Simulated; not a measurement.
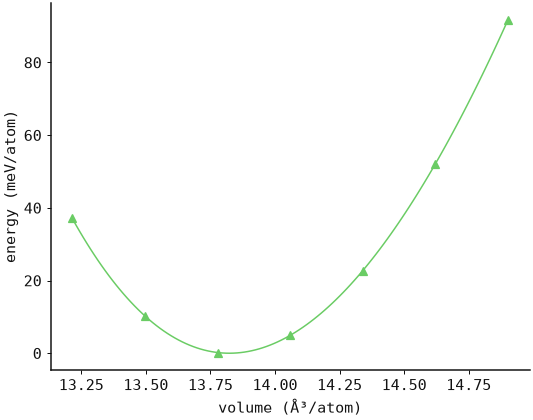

Plotted: energy against volume.

Calculation: all-electron LAPW DFT, no spin polarisation; energies at scaled volumes of the given cell, shape and fractions fixed, counted from the fit's minimum, third-order Birch-Murnaghan fit. Level: LDA.

### For which of these solids was it computed?
A. TiC, Fm-3m (No. 225)
B. TaN, Fm-3m (No. 225)
C. Ir, Fm-3m (No. 225)

C, Ir: energy from 0.19 meV/atom to 91.77 meV/atom, V0 13.82 Å³/atom, B0 406 GPa. The others give: TaN, energy from 1 meV/atom to 132 meV/atom, V0 10.27 Å³/atom, B0 374 GPa; TiC, energy from 0.54 meV/atom to 90.98 meV/atom, V0 9.675 Å³/atom, B0 283 GPa.

Run times: 3 timed runs behind this (LDA equation of state) took 52 s to 1.7 min of wall time each, on one thread of various Arm Neoverse processors. The hosts were shared, and the program was a development build.
